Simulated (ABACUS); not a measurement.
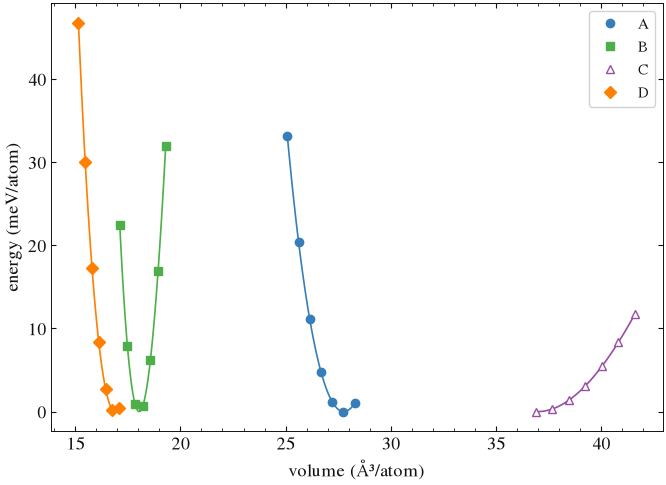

The plot gives the computed energy against volume, with one curve for each element, for Al, Au, In and Na (all in space group Im-3m (No. 229)). The labels are replaced by letters.

How it was computed, with ABACUS 3.10.1: DFT in plane waves or numerical atomic orbitals with pseudopotentials, no spin polarisation; energies at scaled volumes of the given cell, shape and fractions fixed, counted from the fit's minimum, third-order Birch-Murnaghan fit. Level: PBE.

occupations Fermi–Dirac; smearing width 0.05 eV; potentials PseudoDojo NC SR 0.4.1 PBE standard.

### Which letter stands for which compound?

A: In; B: Au; C: Na; D: Al.

Note: the fit and the printed pressures may not fully agree, or the minimum may lie near the end of the range (Na); spin-orbit coupling left out, heavy elements (Au).

Time and hardware: 32 timed runs behind this (PBE equation of state) took 1.5 to 36 s of wall time each (median 4.1 s), on 4 MPI ranks of various Intel Xeon processors. Launch command: `OMP_NUM_THREADS=1 mpirun -np 4 abacus > log`. The hosts were shared with other jobs, which can slow a run.
